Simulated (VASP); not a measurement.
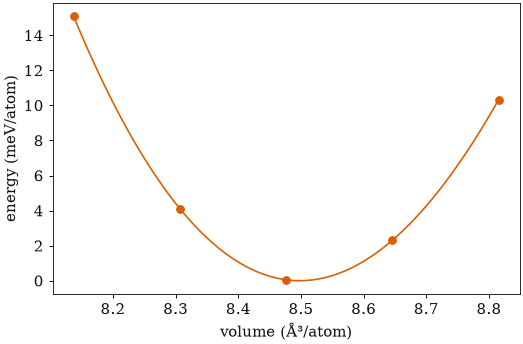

The figure shows the energy against volume.

How it was computed, with VASP 6.6.1: plane-wave DFT, no spin polarisation; energies at scaled volumes of the given cell, shape and fractions fixed, counted from the fit's minimum, third-order Birch-Murnaghan fit. Level: LDA.

**For which of these solids was it computed?**
A. Zn, P6_3/mmc (No. 194)
B. C, C2/m (No. 12)
C. Au, Im-3m (No. 229)

B, C: energy from 0.05 meV/atom to 15.08 meV/atom, V0 8.498 Å³/atom, B0 295 GPa. The others give: Zn, energy from 0.00 meV/atom to 7.95 meV/atom, V0 13.7 Å³/atom, B0 104 GPa; Au, energy from −0.01 meV/atom to 17.59 meV/atom, V0 16.63 Å³/atom, B0 192 GPa.

For Au, limits of the calculation: spin-orbit coupling left out, heavy elements.

For C, limits of the calculation: the atomic fractions, and in a volume scan the shape, are frozen while scaling, which makes layered, chain and framework solids too stiff.

For Zn, limits of the calculation: the atomic fractions, and in a volume scan the shape, are frozen while scaling, which makes layered, chain and framework solids too stiff.

Timing: 18 timed runs behind this (LDA equation of state) took 4.3 s to 3 min of wall time each (median 19 s), on one MPI rank of Intel Xeon Platinum 8488C (Sapphire Rapids). Launch command: `mpirun -np 1 vasp_std > vasp.out`. The hosts were shared, so the times are rough.
